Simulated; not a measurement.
Consider SnO$_{2}$.

```cif
data_structure
_symmetry_space_group_name_H-M 'P 1'
_symmetry_Int_Tables_number 1
_cell_length_a 4.8821
_cell_length_b 4.8827
_cell_length_c 3.2983
_cell_angle_alpha 90.000
_cell_angle_beta 90.000
_cell_angle_gamma 90.000
_cell_volume 78.62
loop_
_atom_site_label
_atom_site_type_symbol
_atom_site_fract_x
_atom_site_fract_y
_atom_site_fract_z
_atom_site_occupancy
Sn1 Sn 0.50000 0.50000 0.50000 1
Sn2 Sn 0.00000 0.00000 0.00000 1
O1 O 0.30598 0.30618 0.00000 1
O2 O 0.80598 0.19382 0.50000 1
O3 O 0.19402 0.80618 0.50000 1
O4 O 0.69402 0.69382 0.00000 1
```

Space group P4₂/mnm; a structure from a database of computed crystals, not necessarily the ambient phase; changed on purpose from its base cell (shift of O3 along [0 1 0], its symmetry partners moved alike: +0.000 A in the relaxed cell; volume per atom at fixed shape 13.1040); computed pressure about −17 GPa in this cell.

All numbers below come from DFT LDA, scalar-relativistic, plane waves, PAW.

What can the converged valence pseudo-density and electron localisation function tell about the bonding?

Sn–O (2.11 Å): the density is about 0.6 e/Å³ at the midpoint; the ELF peaks at about 0.80 in the valence shell of O, 0.6 Å from its nucleus, and is about 0.25 at the midpoint: no shared electron pair shows on this line.

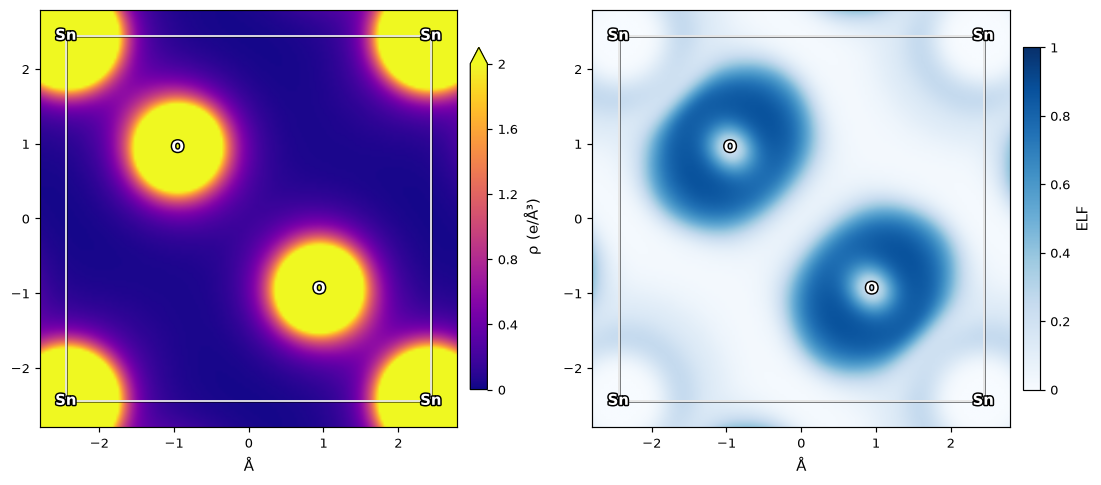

Computed valence pseudo-density and electron localisation function on the (001) plane of the conventional cell, in this order. 

Core electrons are frozen (PAW), and the valence fields are smoothed inside the atomic spheres.

Time and hardware: the LDA single point behind this (6 atoms in its input) took 10 s on 2 threads of Intel Xeon Platinum 8375C (Ice Lake), with a peak memory of 0.54 GiB. The command was `dft run input.yaml --threads 2 --pin off --max-ram 4096MiB --backend cpu --events-out ev --progress --plain --runs-dir out`. The host was shared, so the time is rough. The program was a development build.
